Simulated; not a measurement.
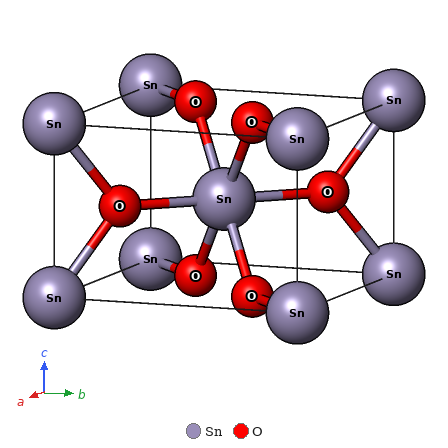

System: SnO₂, space group P4_2/mnm (No. 136). The picture shows the conventional cell.

Structure:
```
Sn O
1.0
     4.76913    0.00000    0.00000
     0.00000    4.76913    0.00000
     0.00000    0.00000    3.21203
Sn O
2 4
Direct
  0.00000 0.00000 0.00000
  0.50000 0.50000 0.50000
  0.30627 0.30627 0.00000
  0.19373 0.80627 0.50000
  0.69373 0.69373 0.00000
  0.80627 0.19373 0.50000
```

Method: optical phonons of an insulator on the approach to the zone centre along x, y and z with the field of polar modes, imaginary frequencies are negative; plane waves with PAW datasets. Level: PBEsol, no spin polarisation.

- wave cutoff: 420 eV
- k mesh: 6×6×8
- occupations: fixed
- pressure: 0 GPa

Describe the result: the polar optical modes, transverse and longitudinal, for each direction of approach to the zone centre.

Along x the polar lines lie at 219.8, 271.5, 322.4, 447.8, 575.7, 710.3 cm⁻¹; along y the polar lines lie at 219.8, 271.5, 322.4, 447.8, 575.7, 710.3 cm⁻¹; along z the polar lines lie at 219.8, 271.5, 575.7, 652.8 cm⁻¹ (lines above 2 % of the strongest).

```json
{"at": "x", "frequency (cm⁻¹)": "104.0", "degeneracy": "1", "dipole strength ((D/Å)²/amu)": "0"}
{"at": "x", "frequency (cm⁻¹)": "143.3", "degeneracy": "1", "dipole strength ((D/Å)²/amu)": "0"}
{"at": "x", "frequency (cm⁻¹)": "219.8", "degeneracy": "1", "dipole strength ((D/Å)²/amu)": "9.85"}
{"at": "x", "frequency (cm⁻¹)": "256.9", "degeneracy": "1", "dipole strength ((D/Å)²/amu)": "0.342"}
{"at": "x", "frequency (cm⁻¹)": "271.5", "degeneracy": "1", "dipole strength ((D/Å)²/amu)": "2.41"}
{"at": "x", "frequency (cm⁻¹)": "322.4", "degeneracy": "1", "dipole strength ((D/Å)²/amu)": "3.97"}
{"at": "x", "frequency (cm⁻¹)": "341.9", "degeneracy": "1", "dipole strength ((D/Å)²/amu)": "0"}
{"at": "x", "frequency (cm⁻¹)": "447.8", "degeneracy": "1", "dipole strength ((D/Å)²/amu)": "37.9"}
{"at": "x", "frequency (cm⁻¹)": "454.0", "degeneracy": "2", "dipole strength ((D/Å)²/amu)": "0"}
{"at": "x", "frequency (cm⁻¹)": "545.1", "degeneracy": "1", "dipole strength ((D/Å)²/amu)": "0"}
{"at": "x", "frequency (cm⁻¹)": "575.7", "degeneracy": "1", "dipole strength ((D/Å)²/amu)": "22.5"}
{"at": "x", "frequency (cm⁻¹)": "607.7", "degeneracy": "1", "dipole strength ((D/Å)²/amu)": "0"}
{"at": "x", "frequency (cm⁻¹)": "710.3", "degeneracy": "1", "dipole strength ((D/Å)²/amu)": "30.5"}
{"at": "x", "frequency (cm⁻¹)": "732.9", "degeneracy": "1", "dipole strength ((D/Å)²/amu)": "0"}
{"at": "y", "frequency (cm⁻¹)": "104.0", "degeneracy": "1", "dipole strength ((D/Å)²/amu)": "0"}
{"at": "y", "frequency (cm⁻¹)": "143.3", "degeneracy": "1", "dipole strength ((D/Å)²/amu)": "0"}
{"at": "y", "frequency (cm⁻¹)": "219.8", "degeneracy": "1", "dipole strength ((D/Å)²/amu)": "9.85"}
{"at": "y", "frequency (cm⁻¹)": "256.9", "degeneracy": "1", "dipole strength ((D/Å)²/amu)": "0.342"}
{"at": "y", "frequency (cm⁻¹)": "271.5", "degeneracy": "1", "dipole strength ((D/Å)²/amu)": "2.41"}
{"at": "y", "frequency (cm⁻¹)": "322.4", "degeneracy": "1", "dipole strength ((D/Å)²/amu)": "3.97"}
{"at": "y", "frequency (cm⁻¹)": "341.9", "degeneracy": "1", "dipole strength ((D/Å)²/amu)": "0"}
{"at": "y", "frequency (cm⁻¹)": "447.8", "degeneracy": "1", "dipole strength ((D/Å)²/amu)": "37.9"}
{"at": "y", "frequency (cm⁻¹)": "454.0", "degeneracy": "2", "dipole strength ((D/Å)²/amu)": "0"}
{"at": "y", "frequency (cm⁻¹)": "545.1", "degeneracy": "1", "dipole strength ((D/Å)²/amu)": "0"}
{"at": "y", "frequency (cm⁻¹)": "575.7", "degeneracy": "1", "dipole strength ((D/Å)²/amu)": "22.5"}
{"at": "y", "frequency (cm⁻¹)": "607.7", "degeneracy": "1", "dipole strength ((D/Å)²/amu)": "0"}
{"at": "y", "frequency (cm⁻¹)": "710.3", "degeneracy": "1", "dipole strength ((D/Å)²/amu)": "30.5"}
{"at": "y", "frequency (cm⁻¹)": "732.9", "degeneracy": "1", "dipole strength ((D/Å)²/amu)": "0"}
{"at": "z", "frequency (cm⁻¹)": "104.0", "degeneracy": "1", "dipole strength ((D/Å)²/amu)": "0"}
{"at": "z", "frequency (cm⁻¹)": "143.3", "degeneracy": "1", "dipole strength ((D/Å)²/amu)": "0"}
{"at": "z", "frequency (cm⁻¹)": "219.8", "degeneracy": "2", "dipole strength ((D/Å)²/amu)": "19.7"}
{"at": "z", "frequency (cm⁻¹)": "271.5", "degeneracy": "2", "dipole strength ((D/Å)²/amu)": "4.82"}
{"at": "z", "frequency (cm⁻¹)": "341.9", "degeneracy": "1", "dipole strength ((D/Å)²/amu)": "0"}
{"at": "z", "frequency (cm⁻¹)": "454.0", "degeneracy": "2", "dipole strength ((D/Å)²/amu)": "0"}
{"at": "z", "frequency (cm⁻¹)": "545.1", "degeneracy": "1", "dipole strength ((D/Å)²/amu)": "0"}
{"at": "z", "frequency (cm⁻¹)": "575.7", "degeneracy": "2", "dipole strength ((D/Å)²/amu)": "45.1"}
{"at": "z", "frequency (cm⁻¹)": "607.7", "degeneracy": "1", "dipole strength ((D/Å)²/amu)": "0"}
{"at": "z", "frequency (cm⁻¹)": "652.8", "degeneracy": "1", "dipole strength ((D/Å)²/amu)": "37.9"}
{"at": "z", "frequency (cm⁻¹)": "732.9", "degeneracy": "1", "dipole strength ((D/Å)²/amu)": "0"}
```

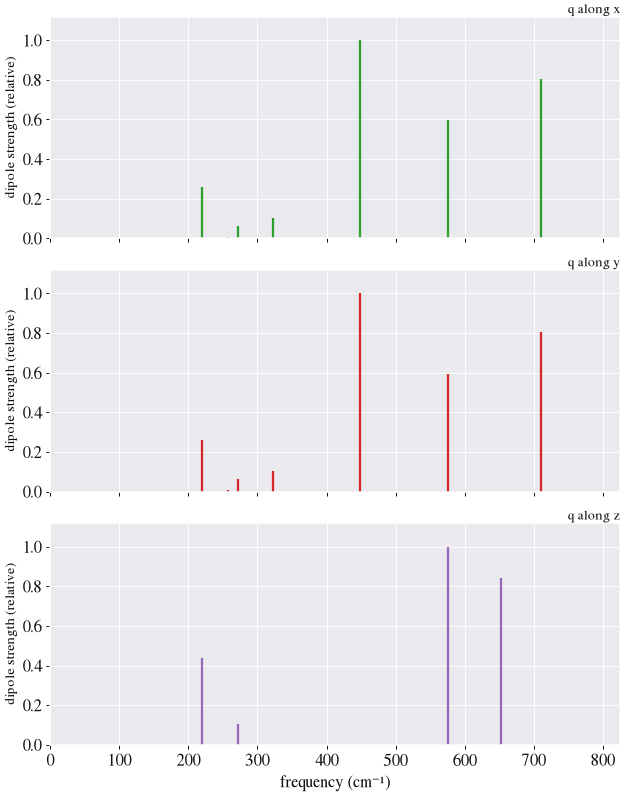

Each panel is scaled to its strongest line.

Limits of the calculation: response not fully shown to be converged on the k mesh.

The PBEsol phonon run behind this took 12 min of wall time on 2 threads of Arm Neoverse V1, with a peak memory of 1.8 GiB. Command: `dft run input.yaml --threads 2 --pin off --max-ram 7168MiB --backend cpu --events-out ev --progress --plain --runs-dir out`. The host was shared, so the time is rough. The program was a development build.
